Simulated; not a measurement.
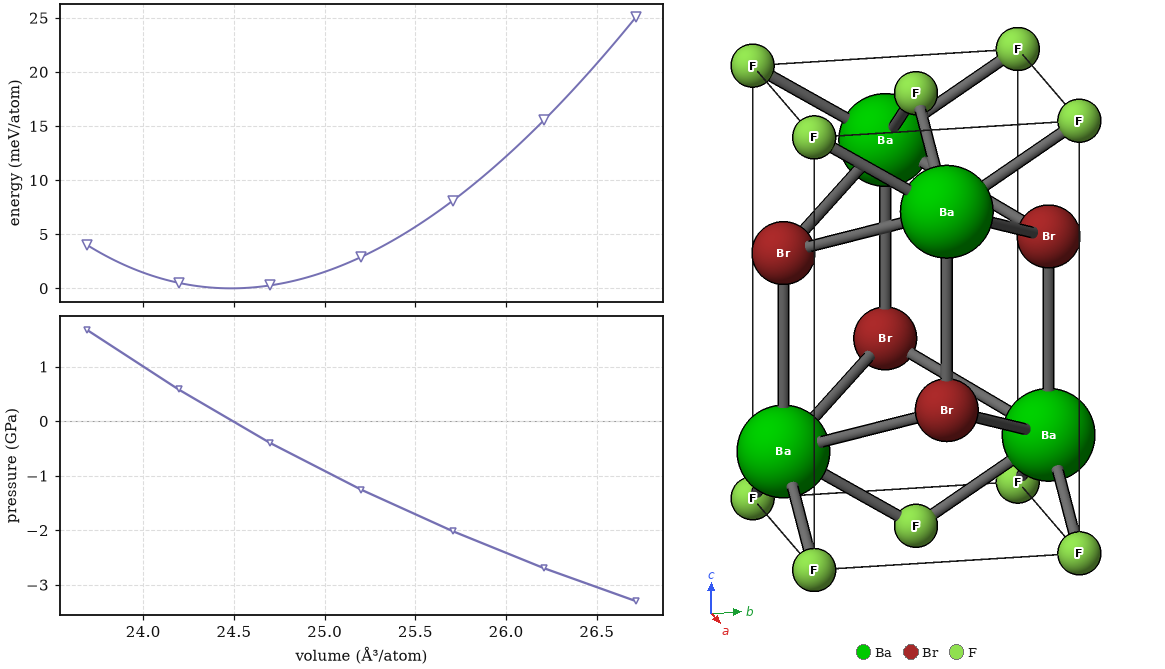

The picture above shows the energy and pressure against volume for BaBrF, space group P4/nmm (No. 129). The conventional cell is drawn beside the plot.

Cell as given: a = 4.508 Å, b = 4.508 Å, c = 7.441 Å, α = 90.00°, β = 90.00°, γ = 90.00°; 6 atoms.

Computed with an electronic-structure code: all-electron LAPW DFT, no spin polarisation; energies at scaled volumes of the given cell, shape and fractions fixed, counted from the fit's minimum, third-order Birch-Murnaghan fit. Level: PBEsol.

```
         setting                                   value
          k mesh                                   6×6×4
     occupations                             Fermi–Dirac
  smearing width                                 0.05 eV
      potentials  all electron LAPW, scalar relativistic
program settings               basis error eV/atom 0.001
```

Give the fitted equation-of-state parameters.

Answer. A third-order Birch–Murnaghan fit gives V0 = 24.48 Å³/atom, B0 = 46.8 GPa and B′ = 4.8.

Read off the course of the pressure.

Answer. It falls from 1.67 GPa at volume 23.69 Å³/atom to −3.30 GPa at 26.71 Å³/atom, and changes sign near 24.49 Å³/atom.

Note: shape and atomic fractions are frozen while scaling, which makes layered, chain and framework solids too stiff.

Run time: the PBEsol equation of state behind this (6 atoms in its input) took 2.1 min of wall time on 4 threads of AMD EPYC 7R43 (Zen 3). The host was shared, and the program was a development build.
